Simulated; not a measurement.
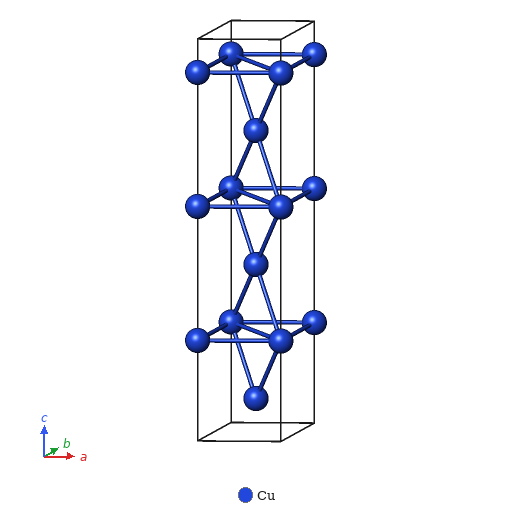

System: Cu, space group I4/mmm (No. 139). The picture shows the cell.

Structure:
```
CELL_PARAMETERS angstrom
-1.44279 -1.44279 -1.37608
-1.44279 -1.44279 1.37608
-8.65676 8.65676 0.00000
ATOMIC_POSITIONS crystal
Cu 0.50000 0.50000 0.08332
Cu 0.00000 0.00000 0.91665
Cu 0.50000 0.50000 0.41665
Cu 0.00000 0.00000 0.24998
Cu 0.50000 0.50000 0.74998
Cu 0.00000 0.00000 0.58332
```

Computed with an electronic-structure code: rigid slide of a crystal across a plane by tilting cell vector c, one fault a cell, unrelaxed, by plane-wave density functional theory with PAW datasets, free energies less that of the undisturbed cell; scalar-relativistic. Level: r2SCAN, no spin polarisation.

- wave cutoff: 500 eV
- k mesh: 20×20×4
- occupations: Gaussian
- smearing width: 0.15 eV
- k shift: (0, 0, 0) (mesh steps)
- start: as given
- height of the cut: 0 (fraction of cell vector c)
- slip vector: (1, 1) (multiples of cell vectors a and b)

The points at slip 0.5833, 0.6667, 0.75, 0.8333 and 0.9167 follow from computed ones by symmetry.

What does the calculation give for the fault energy and shear traction against slip? The slip takes the values 0.0000, 0.0833, 0.1667, 0.2500, 0.3333, 0.4167, 0.5000, 0.5833, 0.6667, 0.7500, 0.8333, 0.9167.

The highest fault energy among the points, a lower bound to the barrier to rigid slip along this vector, is 2190 mJ/m² at slip 0.5; at slip 0.0833 the energy lies below that of the undisturbed crystal (−15.2 mJ/m²), which is therefore not the lowest state along this slip. The shear traction goes from 0.00 GPa at slip 0.0000 to 0.33 GPa at 0.9167, not monotonically, with a high of 23.63 GPa at 0.3333 and a low of −23.63 GPa at 0.6667. The spacing at cut is 2.04 Å.

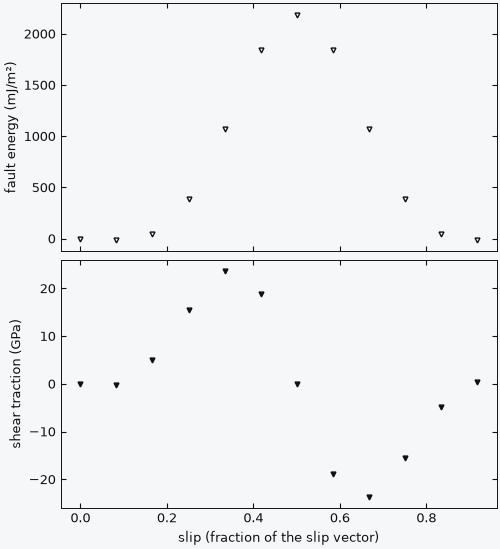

Limits of the calculation: reference crystal is not relaxed.

Timing: 7 of the runs behind this (r2SCAN single point; inputs of 6 atoms) took 1.7 to 2 min of wall time each (median 1.9 min), on 2 threads of Arm Neoverse V2. Launch command: `dft run input.yaml --threads 2 --pin off --max-ram 5120MiB --backend cpu --events-out ev --progress --plain --runs-dir out`. The hosts were shared, so the times are rough. The program was a development build.
